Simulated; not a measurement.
**Energy of GaSb along an even scaling of the cell**

System: GaSb (Immm, 2 atoms in the cell).
Method: Kohn-Sham DFT of a periodic cell, HSE06, built-in PAW, no spin polarisation.

The 6 runs differ only in the geometry, by an even scaling of the cell at fixed fractional positions. The structure derives from a Materials Project entry.

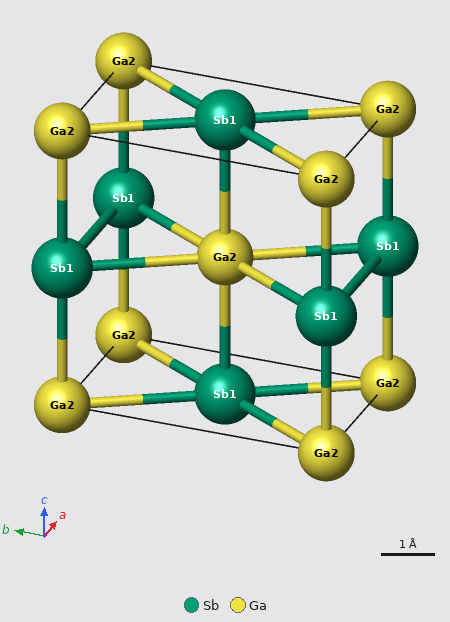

Figure 1. The structure of run 4 (ball-and-stick view of the cell 2 times as large as that of the calculation, set on its symmetry axes, seen at an oblique angle; atoms are numbered from 1 in the order of the input).

**Input of run 4**
```yaml
crystal:
  lattice:
    - [-1.5662052804, 2.6927187679, 2.9124745717]
    - [1.5662052804, -2.6927187679, 2.9124745717]
    - [1.5662052804, 2.6927187679, -2.9124745717]
  atoms:
    - { symbol: Sb, position: [0.5, 0.5, 0.0] }
    - { symbol: Ga, position: [0.0, 0.0, 0.0] }
hamiltonian:
  xc: hse06
  pseudopotentials: { kind: paw }
kpoints:
  mp_grid: { grid: [6, 6, 6] }
scf:
  occupations: { method: fermi_dirac, width: 0.05 }
output:
  forces: true
  stress: true
  eigenvalues: true
```

Run 5 differs from it as follows:
```diff
-    - [-1.5662052804, 2.6927187679, 2.9124745717]
-    - [1.5662052804, -2.6927187679, 2.9124745717]
-    - [1.5662052804, 2.6927187679, -2.9124745717]
+    - [-1.5763757296, 2.7102044447, 2.9313872741]
+    - [1.5763757296, -2.7102044447, 2.9313872741]
+    - [1.5763757296, 2.7102044447, -2.9313872741]
```

**Results, with one run withheld**

| run | volume per atom (Å³) | free energy per atom, from the lowest run given (meV) | pressure (GPa) |
| --- | --- | --- | --- |
| 1 | 22.639 | 3.34 | 1.83 |
| 2 | 23.121 | 0.00 | 0.45 |
| 3 | 23.602 | 0.50 | −0.74 |
| 4 | 24.566 | 11.08 | −2.69 |
| 5 | 25.048 | ? | ? |
| 6 | 25.529 | 32.05 | −4.24 |

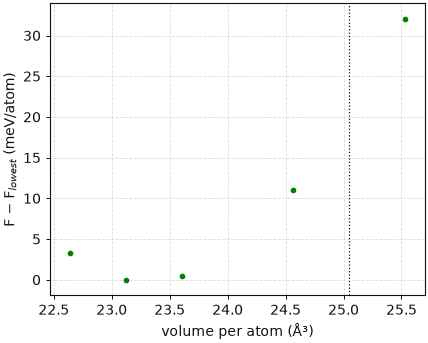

Figure 2. Free energy per atom of the runs given; the dotted line marks run 5.

Fit the runs given and predict run 5.

A cubic polynomial in V^(−2/3) (the Birch–Murnaghan form), fitted to the 5 runs given, misses them by at most 0.01 meV per atom. With x = V^(−2/3) − 0.12068 Å⁻², it reads F = 2.0912 − 2403.9 x + 6.168e+05 x² + 3.1056e+06 x³ (meV per atom). At run 5 it gives 20.44 meV per atom, and the run itself gives 20.40. The slope of the fit gives a pressure −dF/dV of −3.51 GPa there, and the run prints −3.50 GPa. The fit has its minimum at 23.295 Å³ per atom, where V d²F/dV² gives 58.3 GPa. Cell shape and fractional positions are held, so this is the stiffness under even scaling; the relaxed bulk modulus wasn't computed.

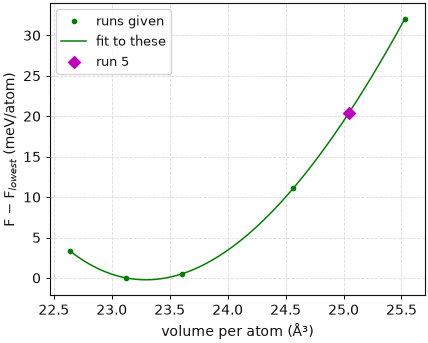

Figure 3. The fit and the withheld run.

**Output, shortened to warnings, some set-up lines, iterations and results (run 5)**
```
Warning: output.stress: scf.convergence.dr2_threshold = 1e-7 eV (the SCF's general default) is looser than the 2e-10 eV advised for a printed stress (1e-10 eV for each atom of the cell: 2). What an SCF threshold leaves in a stress goes as its square root, and in the free energy as the threshold itself, and one threshold admits the most on a small cell: of the crystals measured, under no hybrid …
Warning: output.stress: scf.exx.energy_threshold = 1e-6 eV is looser than the 2e-8 eV advised for a stress under a hybrid functional (1e-8 eV for each atom of the cell: 2). Every SCF of the exchange loop can meet its threshold on dr2 while the loop round them stops early: no threshold on dr2 bounds what that leaves in the stress. Set scf.exx.energy_threshold to 2e-8 eV or tighter. The threshold …
Basis set: ecut = 420 eV, 957 PW (Γ), exchange–correlation on 60×60×60 points (8 copies of the dense FFT grid, shifted against one another)
Symmetry: 8 space group operations
k-points: 46 of 216
Initial density: superposition of atomic densities (neutral atoms: chi_scale 0, normalization atom), corrected by the library's trained network
[...]
SCF iter   1: F=—  HF=-10267.445512 eV  |F-HF|=—  |Δ(HF+E_count)|=         —  Δρ=1.77e-3  dr2=2.62e-3  ethr=1.77e-3  ⟨swp⟩=7.0  Hψ=3244  notcnv=0
SCF iter   2: F=—  HF=-10267.445437 eV  |F-HF|=—  |Δ(HF+E_count)|=   7.55e-5  Δρ=1.18e-3  dr2=1.18e-3  ethr=9.35e-6  ⟨swp⟩=3.2  Hψ=2073  notcnv=0  defer=4
SCF iter   3: F=—  HF=-10267.445126 eV  |F-HF|=—  |Δ(HF+E_count)|=   3.11e-4  Δρ=4.54e-4  dr2=8.00e-5  ethr=2.92e-7  ⟨swp⟩=2.3  Hψ=3426  notcnv=0  defer=1
SCF iter   4: F=—  HF=-10267.445045 eV  |F-HF|=—  |Δ(HF+E_count)|=   8.12e-5  Δρ=1.43e-4  dr2=7.22e-6  ethr=2.86e-7  ⟨swp⟩=4.0  Hψ=2089  notcnv=0  defer=1
SCF iter   5: F=—  HF=-10267.445049 eV  |F-HF|=—  |Δ(HF+E_count)|=   3.97e-6  Δρ=3.28e-5  dr2=5.28e-7  ethr=2.58e-8  ⟨swp⟩=3.0  Hψ=1613  notcnv=0  defer=1
[... 11 lines ...]
SCF iter   1: F=—  HF=-10272.064282 eV  |F-HF|=—  |Δ(HF+E_count)|=         —  Δρ=3.76e-5  dr2=1.08e-6  ethr=1.12e-6  ⟨swp⟩=4.1  Hψ=1906  notcnv=0
SCF iter   2: F=—  HF=-10272.064284 eV  |F-HF|=—  |Δ(HF+E_count)|=   1.97e-6  Δρ=2.23e-5  dr2=5.17e-7  ethr=3.22e-9  ⟨swp⟩=4.2  Hψ=2512  notcnv=0
SCF iter   3: F=—  HF=-10272.064283 eV  |F-HF|=—  |Δ(HF+E_count)|=   1.03e-7  Δρ=1.49e-5  dr2=2.22e-7  ethr=1.68e-9  ⟨swp⟩=2.3  Hψ=1498  notcnv=0
SCF iter   4: F=-10272.064283 eV  HF=-10272.064283 eV  |F-HF|=5.06e-9  |Δ(HF+E_count)|=   5.34e-8  Δρ=4.35e-6  dr2=9.87e-9  ethr=6.31e-10  ⟨swp⟩=3.1  Hψ=1756  notcnv=0
SCF 3 converged in 4 iterations: F = -10272.064283 eV  dr2 = 9.87e-9
  Residual-converged pass: ⟨swp⟩=3.4  Hψ=2145  notcnv=0  max |occ|·‖R‖ = 2.4e-6 eV (tolerance 2.4e-6 eV)  dr2=1.05e-8  dr2_onsite=1.99e-9  max |Δocc| = 2.1e-10
hybrid outer 2: dexx = +9.935e-7 eV, tail = 3.44e-8 eV, Δε = 4.49e-3 eV (about 1.53e-4 eV left of the loop's levels)
hybrid SCF converged: 2 outer / 10 inner (+8 warm-up), last move |dexx| = 9.93e-7 eV, tail = 3.44e-8 eV
Stability not checked: this state was not tested for a lower state beside it, because the functional holds exact exchange (a hybrid, or Hartree-Fock), whose exchange loop this test does not read (fock_operator; see scf.lower_state_search)
Free energy (F): -10272.064283 eV
Frozen-core exchange: fock
Harris-Foulkes:  -10272.064283 eV  (|F-HF|=5.06e-9)
Internal energy: -10272.056875 eV  (E = F + TS)
E sigma→0 (E₀):  -10272.060579 eV
Entropy (-TS):   -0.007408 eV (-3.704 meV/atom)
Fermi energy:    9.625434 eV
--- Per-component energies (eV) ---
  E_band       = -273.792095
  E_kinetic    = 318.610384
  E_local      = -3413.358798  (includes V_loc(G=0)·N_el)
  E_nonlocal   = 785.314853
  E_hartree    = 1579.418535
  E_xc         = -166.201947
  E_vxc        = -123.248465  (∫ρ·V_xc dr)
  E_exx        = -88.041873  (= α·E_x^exact, valence–valence)
  E_paw        = -6520.772067  (= ΣΔE_a)
  E_vpaw       = -823.868421  (= ΣTr[D̂ρ^β])
  E_aug_tail   = -0.000117  (compensation charges beyond the density's cutoff)
  E_ewald      = -2767.163404
  E_core_change = 0.137557  (= ΣΔE_core)
  E_smearing   = -0.007408  (= −TS)
  E_closure    = 0.000001  (closes the sum)
  Σ components = -10272.064283   (vs F -10272.064283, Δ=0.00e0)
--- Forces (eV/Å), atoms counted from 1 ---
  atom   1  Sb     0.00000000     0.00000000     0.00000000
  atom   2  Ga     0.00000000     0.00000000     0.00000000
  max |Σ_I F_I| component: 0.00e0 eV/Å
--- Stress (GPa, compression-positive) ---
       -5.807618       0.000000       0.000000
        0.000000      -3.308735       0.000000
        0.000000       0.000000      -1.389892
  P = ⅓ Tr σ = -3.5021 GPa (-35.021 kbar)
```

Warnings of the run: the exchange loop's threshold is looser than advised for the stress; the SCF threshold is looser than advised for the printed stress.

Run times: 6 timed runs behind this (HSE06 single point; inputs of 2 atoms) took 20 to 22 s of wall time each (median 21 s), on one NVIDIA H100 GPU, with 2 threads of AMD EPYC 7R13 (Zen 3). The hosts were shared, and the program was a development build.
